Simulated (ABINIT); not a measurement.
# BaTiO3 (Barioperovskite) (Amm2) in ABINIT: reference runs

Aim: a first look at BaTiO3 (Barioperovskite) with PBE, on the cell as given and on a disturbed one.

Program: ABINIT 10.8.3 (patched build). These are calculated values, not measurements. Logs are shortened: lines on timing, memory, paths and dates and some standing lists are left out, and cuts for length are marked. The log counts tension as positive stress, the text compression.

## Step 1: Starting point

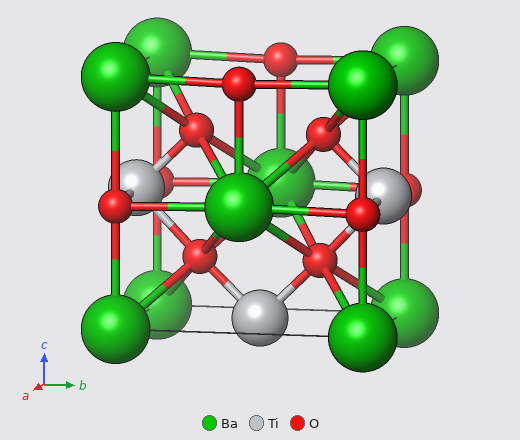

The structure, seen slightly off an axis (barium green, titanium light grey, oxygen red).

## Step 2: Single point, PBE

run.abi

```
# Pseudopotentials
pp_dirpath "./"
pseudos "Ba.GGA_PBE-JTH.xml, Ti.GGA_PBE-JTH.xml, O.GGA_PBE-JTH.xml"

# Structure
acell 3.9855 4.0178203211 4.0178203211 Angstrom
rprim
     1.0000000000     0.0000000000     0.0000000000
     0.0000000000     0.7060793598     0.7081327119
     0.0000000000    -0.7060793598     0.7081327119
ntypat 3
znucl 56 22 8
natom 5
typat 1 2 3 3 3
xred
     0.0000000000     0.0000000000     0.0000000000
     0.5000000000     0.5124000000     0.5124000000
     0.5000000000     0.9918400000     0.5052400000
     0.5000000000     0.5052400000     0.9918400000
     0.0000000000     0.4874000000     0.4874000000
chkprim 0
chksymtnons 0
tolsym 1.0e-6

# Plane-wave basis
ecut 23.0
pawecutdg 45.0
pawxcdev 0

# k points
kptopt 1
ngkpt 7 7 7
nshiftk 1
shiftk 0.0 0.0 0.0

# Exchange and correlation
ixc 11

# Bands and occupations
nband 24
occopt 3
tsmear 0.00183747

# SCF cycle
nstep 100
tolvrs 1.0e-9

# Output
iomode 3
prtwf 0
prtden 0
prteig 0
prtebands 0
enunit 1
```

Potentials or basis: JTH PAW PBE v2.0.

The run is started by

```console
mpirun --bind-to none -np 4 abinit run.abi > log 2>&1
```

run.abo:

```text
.Version 10.8.3 of ABINIT
 Symmetries : space group Am m 2 (# 38); Bravais oC (1-face-center ortho.)
================================================================================
 Values of the parameters that define the memory need of the present run
     intxc =       0    ionmov =       0      iscf =      17    lmnmax =      18
     lnmax =       6     mgfft =      36  mpssoang =       3    mqgrid =    3001
     natom =       5  nloc_mem =       2    nspden =       1   nspinor =       1
    nsppol =       1      nsym =       4    n1xccc =       1    ntypat =       3
    occopt =       3   xclevel =       2
       mpw =        2304          nfft =       46656          nkpt =          64
Pmy_natom=         2
 PAW method is used; the additional fine FFT grid is defined by:
   mgfftf=        48    nfftf =    110592
================================================================================
================================================================================

--------------------------------------------------------------------------------
------------- Echo of variables that govern the present computation ------------
--------------------------------------------------------------------------------
 -outvars: echo values of preprocessed input variables --------
            acell      7.5315034748E+00  7.5925800300E+00  7.5925800300E+00 Bohr
              amu      1.37327000E+02  4.78800000E+01  1.59994000E+01
          chkprim           0
      chksymtnons           0
             ecut      2.30000000E+01 Hartree
           enunit           1
                       outvar_i_n : Printing only first  50 k-points.
              ixc          11
                       outvar_i_n : Printing only first  50 k-points.
         kptrlatt        7    0    0      0    7    0      0    0    7
          kptrlen      5.27205243E+01
            natom           5
            nband          24
            ngfft          36      36      36
          ngfftdg          48      48      48
             nkpt          64
            nstep         100
             nsym           4
           ntypat           3
                       prtocc : prtvol=0, do not print more k-points.
           occopt           3
        pawecutdg      4.50000000E+01 Hartree
         pawxcdev           0
           prtden           0
        prtebands           0
           prteig           0
            prtwf           0
            rprim      1.0000000000E+00  0.0000000000E+00  0.0000000000E+00
                       0.0000000000E+00  7.0607935980E-01  7.0813271190E-01
                       0.0000000000E+00 -7.0607935980E-01  7.0813271190E-01
          spgroup          38
           tolsym      1.00000000E-06
           tolvrs      1.00000000E-09
           tsmear      1.83747000E-03 Hartree
            typat      1  2  3  3  3
           useylm           1
                       outvars : Printing only first  50 k-points.
           xangst      0.0000000000E+00  0.0000000000E+00  0.0000000000E+00
                       1.9927500000E+00 -4.9833444002E-17  2.9157097199E+00
                       1.9927500000E+00  1.3804355401E+00  4.2594171619E+00
                       1.9927500000E+00 -1.3804355401E+00  4.2594171619E+00
                       0.0000000000E+00  1.4082955070E-18  2.7734522199E+00
            xcart      0.0000000000E+00  0.0000000000E+00  0.0000000000E+00
                       3.7657517374E+00 -9.4171561074E-17  5.5098928333E+00
                       3.7657517374E+00  2.6086451052E+00  8.0491318919E+00
                       3.7657517374E+00 -2.6086451052E+00  8.0491318919E+00
                       0.0000000000E+00  2.6612928127E-18  5.2410651189E+00
             xred      0.0000000000E+00  0.0000000000E+00  0.0000000000E+00
                       5.0000000000E-01  5.1240000000E-01  5.1240000000E-01
                       5.0000000000E-01  9.9184000000E-01  5.0524000000E-01
                       5.0000000000E-01  5.0524000000E-01  9.9184000000E-01
                       0.0000000000E+00  4.8740000000E-01  4.8740000000E-01
            znucl       56.00000   22.00000    8.00000

================================================================================

 chkinp: Checking input parameters for consistency.

================================================================================
== DATASET  1 ==================================================================

--- !DatasetInfo
iteration_state: {dtset: 1, }
dimensions: {natom: 5, nkpt: 64, mband: 24, nsppol: 1, nspinor: 1, nspden: 1, mpw: 2304, }
cutoff_energies: {ecut:  23.0, pawecutdg:  45.0, }
electrons: {nelect:   4.00000000E+01, charge:   0.00000000E+00, occopt:   3.00000000E+00, tsmear:   1.83747000E-03, }
[... 116 lines left out ...]
...

 Integrated electronic density in atomic spheres:
 ------------------------------------------------
 Atom  Sphere_radius  Integrated_density
    1        2.31519          6.54652665
    2        2.30803         10.27459780
    3        1.41465          4.55542729
    4        1.41465          4.55542729
    5        1.41465          4.56432053

================================================================================

 ----iterations are completed or convergence reached----

 Mean square residual over all n,k,spin=   12.057E-08; max=  54.232E-06
 reduced coordinates (array xred) for    5 atoms
       0.000000000000      0.000000000000      0.000000000000
       0.500000000000      0.512400000000      0.512400000000
       0.500000000000      0.991840000000      0.505240000000
       0.500000000000      0.505240000000      0.991840000000
       0.000000000000      0.487400000000      0.487400000000
 rms dE/dt=  1.8598E-02; max dE/dt=  2.8753E-02; dE/dt below (all hartree)
    1       0.000000000000     -0.016337696329     -0.016337696329
    2       0.000000000000     -0.016427066790     -0.016427066790
    3       0.000000000000      0.026442287592      0.028753149355
    4       0.000000000000      0.028753149355      0.026442287592
    5       0.000000000000     -0.023052376837     -0.023052376837

 cartesian coordinates (angstrom) at end:
    1      0.00000000000000     0.00000000000000     0.00000000000000
    2      1.99275000000000    -0.00000000000000     2.91570971990518
    3      1.99275000000000     1.38043554005534     4.25941716186148
    4      1.99275000000000    -1.38043554005534     4.25941716186148
    5      0.00000000000000     0.00000000000000     2.77345221990980

 cartesian forces (hartree/bohr) at end:
    1     -0.00000000000000    -0.00000000000000     0.00301556626459
    2     -0.00000000000000    -0.00000000000000     0.00303218852045
    3     -0.00000000000000     0.00021552669839    -0.00515610139798
    4     -0.00000000000000    -0.00021552669839    -0.00515610139798
    5     -0.00000000000000     0.00000000000000     0.00426444801093
 frms,max,avg= 2.4459080E-03 5.1561014E-03   0.000E+00  0.000E+00  2.313E-05 h/b

 cartesian forces (eV/Angstrom) at end:
    1     -0.00000000000000    -0.00000000000000     0.15506665204205
    2     -0.00000000000000    -0.00000000000000     0.15592140280527
    3     -0.00000000000000     0.01108282843510    -0.26513739418171
    4     -0.00000000000000    -0.01108282843510    -0.26513739418171
    5     -0.00000000000000     0.00000000000000     0.21928673351609
 frms,max,avg= 1.2577365E-01 2.6513739E-01   0.000E+00  0.000E+00  1.189E-03 e/A
 length scales=  7.531503474805  7.592580029986  7.592580029986 bohr
              =  3.985500000000  4.017820321100  4.017820321100 angstroms
 Fermi (or HOMO) energy (eV) =   5.08862   Average Vxc (eV)= -11.30788
 Eigenvalues (   eV  ) for nkpt=  64  k points:
 kpt#   1, nband= 24, wtk=  0.00292, kpt=  0.0000  0.0000  0.0000 (reduced coord)
 -52.38505  -28.61969  -28.61831  -28.60299  -20.68286  -12.74962  -12.08490  -12.06916
  -5.86299   -5.85730   -5.84142    1.84853    1.85076    1.85133    2.92854    2.98479
   3.03982    3.78254    3.88602    3.93036    6.00026    6.06328    6.21966    8.18917
 prteigrs : prtvol=0 or 1, do not print more k-points.

--- !EnergyTerms
iteration_state     : {dtset: 1, }
comment             : Components of total free energy in Hartree
kinetic             :  3.97004012690276E+01
hartree             :  2.94581063399535E+01
xc                  : -2.18717598258815E+01
Ewald energy        : -1.03458783780569E+02
psp_core            :  9.30123218575888E+00
local_psp           : -9.02682424484565E+01
PAW spherical_terms :  3.87992645119982E+00
internal            : -1.33259119808967E+02
'-kT*entropy'       : -1.44647687439238E-11
total_energy        : -1.33259119808982E+02
total_energy_eV     : -3.62616537992167E+03
...

--- !EnergyTermsDC
iteration_state     : {dtset: 1, }
comment             : '"Double-counting" decomposition of free energy'
band_energy         : -1.42988331894070E+01
Ewald energy        : -1.03458783780569E+02
psp_core            :  9.30123218575888E+00
xc_dc               : -2.77458854070757E+01
PAW spherical_terms :  2.94314911553824E+00
internal            : -1.33259121075755E+02
'-kT*entropy'       : -1.44647687439238E-11
total_energy_dc     : -1.33259121075769E+02
total_energy_dc_eV  : -3.62616541439270E+03
...

--- !EnergyTermsWithPAWCore
iteration_state     : {dtset: 1, }
comment             : 'Components of total free energy, including PAW core contributions'
Total energy        : -9.21556022607430E+03
Total energy DC     : -9.21556022734108E+03
Total energy (eV)   : -2.50768168784808E+05
Total energy DC (eV): -2.50768168819279E+05
...

 Cartesian components of stress tensor (hartree/bohr^3)
  sigma(1 1)= -1.22538686E-04  sigma(3 2)=  0.00000000E+00
  sigma(2 2)= -1.27000682E-04  sigma(3 1)=  0.00000000E+00
  sigma(3 3)= -1.05373154E-04  sigma(2 1)=  0.00000000E+00

-Cartesian components of stress tensor (GPa)         [Pressure=  3.4806E+00 GPa]
- sigma(1 1)= -3.60521262E+00  sigma(3 2)=  0.00000000E+00
- sigma(2 2)= -3.73648907E+00  sigma(3 1)=  0.00000000E+00
- sigma(3 3)= -3.10018521E+00  sigma(2 1)=  0.00000000E+00

== END DATASET(S) ==============================================================
================================================================================

 -outvars: echo values of variables after computation  --------
            acell      7.5315034748E+00  7.5925800300E+00  7.5925800300E+00 Bohr
           etotal     -1.3325912108E+02
            fcart     -0.0000000000E+00 -1.2418253954E-19  3.0155662646E-03
                      -0.0000000000E+00 -4.5475420281E-20  3.0321885205E-03
                      -0.0000000000E+00  2.1552669839E-04 -5.1561013980E-03
                      -0.0000000000E+00 -2.1552669839E-04 -5.1561013980E-03
                      -0.0000000000E+00  9.0979085582E-20  4.2644480109E-03
            rprim      1.0000000000E+00  0.0000000000E+00  0.0000000000E+00
                       0.0000000000E+00  7.0607935980E-01  7.0813271190E-01
                       0.0000000000E+00 -7.0607935980E-01  7.0813271190E-01
           strten     -1.2253868619E-04 -1.2700068202E-04 -1.0537315368E-04
                       0.0000000000E+00  0.0000000000E+00  0.0000000000E+00
           xangst      0.0000000000E+00  0.0000000000E+00  0.0000000000E+00
                       1.9927500000E+00 -4.9833444002E-17  2.9157097199E+00
                       1.9927500000E+00  1.3804355401E+00  4.2594171619E+00
                       1.9927500000E+00 -1.3804355401E+00  4.2594171619E+00
                       0.0000000000E+00  1.4082955070E-18  2.7734522199E+00
             xred      0.0000000000E+00  0.0000000000E+00  0.0000000000E+00
                       5.0000000000E-01  5.1240000000E-01  5.1240000000E-01
                       5.0000000000E-01  9.9184000000E-01  5.0524000000E-01
                       5.0000000000E-01  5.0524000000E-01  9.9184000000E-01
                       0.0000000000E+00  4.8740000000E-01  4.8740000000E-01
 Calculation completed.
```

It took 47 s on 4 MPI ranks of Arm Neoverse V1, shared host; peak memory 0.52 GiB.

What came out:

- Free energy: -3626.1654 eV
- Pressure: 3.5 GPa
- Largest force: 0.265 eV/Å
- Band gap on the k mesh: 1.94 eV, indirect (least direct gap 2.07 eV)

Forces on the atoms (eV/Å):
```
Ba   0.000  0.000  0.155
Ti   0.000  0.000  0.156
O    0.000  0.011 -0.265
O    0.000 -0.011 -0.265
O    0.000  0.000  0.219
```

Levels at points of the mesh, in eV from the valence-band top:
| k point | band 16 | band 17 | band 18 | band 19 | band 20 | band 21 | band 22 | band 23 | band 24 |
| --- | --- | --- | --- | --- | --- | --- | --- | --- | --- |
| (0.00, 0.00, 0.00) | -1.08 | -1.02 | -0.28 | -0.17 | -0.13 | 1.94 | 2.00 | 2.16 | 4.13 |

Caveat: this set's barium file shifts pressures by 1.5 GPa and gaps by 0.1 eV against other sets; spin-orbit coupling is left out, which moves the levels of the heavy elements; an odd mesh through Γ misses points on the zone boundary, where band edges often lie; the atomic spheres overlap.

## Step 3: Single point, PBE (atoms moved at random, drawn with an rms of 0.05 Å)

run.abi

```
# Pseudopotentials
pp_dirpath "./"
pseudos "Ba.GGA_PBE-JTH.xml, Ti.GGA_PBE-JTH.xml, O.GGA_PBE-JTH.xml"

# Structure
acell 3*1.0 Angstrom
rprim
     3.9855000000     0.0000000000     0.0000000000
     0.0000000000     2.8369000000     2.8451500000
     0.0000000000    -2.8369000000     2.8451500000
ntypat 3
znucl 56 22 8
natom 5
typat 1 2 3 3 3
xred
     0.0005220000    -0.0001460000     0.0060690000
     0.5039280000     0.5132700000     0.5199710000
     0.5003990000     0.9771650000     0.5031310000
     0.5168270000     0.5021070000     1.0096530000
     0.0052460000     0.4897220000     0.5025510000
chkprim 0
chksymtnons 0
tolsym 1.0e-6

# Plane-wave basis
ecut 625.861884 eV
pawecutdg 45.0
pawxcdev 0
pawovlp 30

# k points
kptopt 1
ngkpt 7 7 7
nshiftk 1
shiftk 0.0 0.0 0.0

# Exchange and correlation
ixc 11

# Bands and occupations
nband 24
occopt 3
tsmear 0.00183747

# SCF cycle
nstep 100
tolvrs 1.0e-9

# Output
iomode 3
prtwf 0
prtden 0
prteig 0
prtebands 0
enunit 1
```

Potentials or basis: JTH PAW PBE v2.0.

The run is started by

```console
mpirun --bind-to none -np 4 abinit run.abi > log 2>&1
```

run.abo:

```text
.Version 10.8.3 of ABINIT
 Symmetries : space group P1 (#  1); Bravais aP (primitive triclinic)
================================================================================
 Values of the parameters that define the memory need of the present run
     intxc =       0    ionmov =       0      iscf =      17    lmnmax =      18
     lnmax =       6     mgfft =      36  mpssoang =       3    mqgrid =    3001
     natom =       5  nloc_mem =       2    nspden =       1   nspinor =       1
    nsppol =       1      nsym =       1    n1xccc =       1    ntypat =       3
    occopt =       3   xclevel =       2
       mpw =        2304          nfft =       46656          nkpt =         172
Pmy_natom=         2
 PAW method is used; the additional fine FFT grid is defined by:
   mgfftf=        48    nfftf =    110592
================================================================================
================================================================================

[... 302 lines left out ...]
           etotal     -1.3325859347E+02
            fcart      2.4879658425E-03 -1.8518916115E-03  3.4231456772E-03
                      -8.1548303987E-04  3.3951133769E-03  9.8252055522E-04
                       1.1517488755E-03  1.7157766063E-03  6.2842427178E-03
                      -5.3021470254E-03  1.2392407391E-03 -1.1253145818E-02
                       2.4779153473E-03 -4.4982391107E-03  5.6323686779E-04
            rprim      3.9855000000E+00  0.0000000000E+00  0.0000000000E+00
                       0.0000000000E+00  2.8369000000E+00  2.8451500000E+00
                       0.0000000000E+00 -2.8369000000E+00  2.8451500000E+00
           strten     -1.3784316019E-04 -1.4574832248E-04 -1.3879808083E-04
                      -4.1344522247E-05  8.9567815263E-07 -1.2942679988E-06
           xangst      2.0804310000E-03 -1.7631333500E-02  1.6851823450E-02
                       2.0084050440E+00 -1.9010066900E-02  2.9397256311E+00
                       1.9943402145E+00  1.3447870546E+00  4.2116641644E+00
                       2.0598140085E+00 -1.4398572474E+00  4.3011839640E+00
                       2.0907933000E-02 -3.6394590100E-02  2.8231655259E+00
             xred      5.2200000000E-04 -1.4600000000E-04  6.0690000000E-03
                       5.0392800000E-01  5.1327000000E-01  5.1997100000E-01
                       5.0039900000E-01  9.7716500000E-01  5.0313100000E-01
                       5.1682700000E-01  5.0210700000E-01  1.0096530000E+00
                       5.2460000000E-03  4.8972200000E-01  5.0255100000E-01
 Calculation completed.
```

Run time: 2 min. Hardware: 4 MPI ranks of Arm Neoverse V1, shared host; peak memory 0.64 GiB.

Results:

| Item | Value |
| --- | --- |
| Free energy | -3626.1511 eV |
| Pressure | 4.1 GPa |
| Largest force | 0.643 eV/Å |
| Band gap on the k mesh | 1.96 eV, indirect (least direct gap 2.14 eV) |

Forces in eV/Å, atoms in the order of the input:
```
Ba   0.128 -0.095  0.176
Ti  -0.042  0.175  0.051
O    0.059  0.088  0.323
O   -0.273  0.064 -0.579
O    0.127 -0.231  0.029
```

Stress tensor (GPa, compression positive):
```
 4.06  0.04 -0.03
 0.04  4.29  1.22
-0.03  1.22  4.08
```

Caveat: this set's barium file shifts pressures by 1.5 GPa and gaps by 0.1 eV against other sets; spin-orbit coupling is left out, which moves the levels of the heavy elements; an odd mesh through Γ misses points on the zone boundary, where band edges often lie; the atomic spheres overlap.
